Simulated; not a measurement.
System: Ga₂CoS₄, space group I-4, 7 atoms in the primitive cell; at the first pressure, a = 5.298 Å, c = 10.521 Å (tetragonal axes). Cell and atoms are relaxed at each pressure. PBE, built-in PAW, collinear spin, ferromagnetic start, no spin-orbit coupling, 5×5×5 k mesh, 420 eV cutoff. The state is ferromagnetic throughout.

### How will the gap change from 0 GPa to 10 GPa?

The gap falls from 0.63 eV at 0 GPa to 0.31 eV at 10 GPa. The largest site moment falls from 2.16 to 2.01 μB.

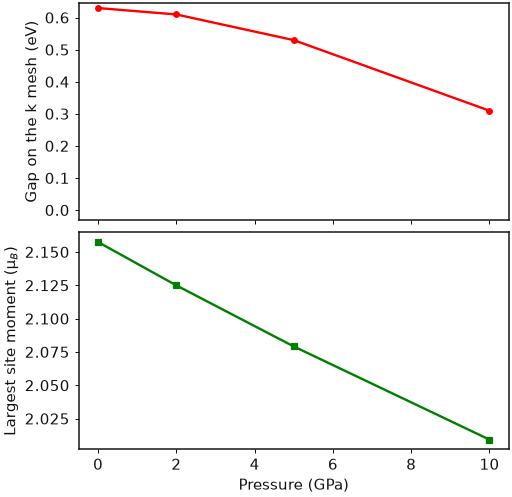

Smallest gap on the k mesh (over both spins) and largest site moment.

```
pressure  gap (eV)  moment (μB)  volume (Å³/atom)
   0 GPa      0.63         2.16             21.10
   2 GPa      0.61         2.12             20.23
   5 GPa      0.53         2.08             19.19
  10 GPa      0.31         2.01             17.91
```

Odd divisions of the mesh miss points on the zone boundary, where band edges often lie, so the gap on the mesh can be too wide. A cell with one magnetic atom can't hold antiferromagnetic order, which such compounds often take. LDA, GGA and most meta-GGA functionals understate gaps. The cell comes from a database of computed structures, and whether it is the stable form of this composition wasn't checked.

Run times: 4 timed runs behind this (PBE cell relaxation; inputs of 7 atoms) needed 21 to 59 s of wall time each, on 4 threads of various Arm Neoverse and Intel Xeon processors. Launch command: `dft run input.yaml --threads 4 --pin off --max-ram 11264MiB --backend cpu --events-out ev --progress --plain --runs-dir out`. The hosts were shared, so the times are rough. The program was a development build.
